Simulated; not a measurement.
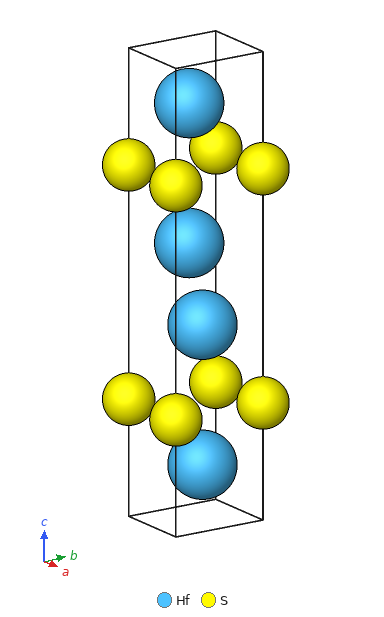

A spheres-only rendering, viewed slightly off an axis. Thin lines show the simulation cell, with boundary atoms drawn in all their periodic places.

Full input:
```yaml
crystal:
  lattice:
    - [3.3881782364, 0.0, 0.0]
    - [-1.6940891182, 2.9342484253, 0.0]
    - [0.0, 0.0, 11.805041163]
  atoms:
    - { symbol: Hf, position: [0.6666666667, 0.3333333333, 0.8993957667] }
    - { symbol: Hf, position: [0.3333333333, 0.6666666667, 0.3993957667] }
    - { symbol: Hf, position: [0.6666666667, 0.3333333333, 0.6006042333] }
    - { symbol: Hf, position: [0.3333333333, 0.6666666667, 0.1006042333] }
    - { symbol: S, position: [0.0, 0.0, 0.75] }
    - { symbol: S, position: [0.0, 0.0, 0.25] }
basis:
  ecutwfc: 420
kpoints:
  mp_grid: { grid: [12, 12, 4] }
  band_path:
    path:
      - [[0.0, 0.0, 0.0], [0.5, 0.0, 0.0], [0.33333333, 0.33333333, 0.0], [0.0, 0.0, 0.0], [0.0, 0.0, 0.5], [0.5, 0.0, 0.5], [0.33333333, 0.33333333, 0.5], [0.0, 0.0, 0.5]]
      - [[0.5, 0.0, 0.5], [0.5, 0.0, 0.0]]
      - [[0.33333333, 0.33333333, 0.5], [0.33333333, 0.33333333, 0.0]]
    npoints: 14
hamiltonian:
  xc: pbe
scf:
  occupations: { method: gaussian, width: 0.1 }
  n_extra_bands: 15
output:
  forces: true
  stress: true
  eigenvalues: true
  populations: true
  dos: { projected: true, de: 0.02, nscf_kmesh: { grid: [18, 18, 6] } }
  bader: true
  write_density: true
  write_potential: true
  elf: true
  volumetric_format: npy
```
Run as:
```sh
dft run input.yaml --threads 1 --pin off --max-ram 2560MiB --backend cpu --events-out ev --progress --plain --runs-dir out
```

Run with DFT PBE, scalar-relativistic, plane waves, PAW and these settings: a cutoff energy of 420 eV, k-points on a 12×12×4 grid, Gaussian smearing of 0.1 eV, no spin polarisation.

### Predict the Bader charges.

Hf +0.69 e; S -1.38 e.

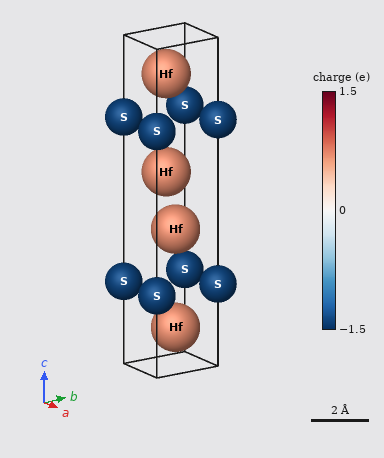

The atoms coloured by those charges.

The structure comes from a structure listed in the Materials Project. Earlier steps of the study may have refined or changed the cell and positions. It was the input of a calculation with the program.

Timing: a run of the PBE single point behind this (6 atoms in its input) took 3.2 min of wall time on one thread of Intel Xeon Platinum 8175M (Skylake/Cascade Lake). The host was shared, and the program was a development build.
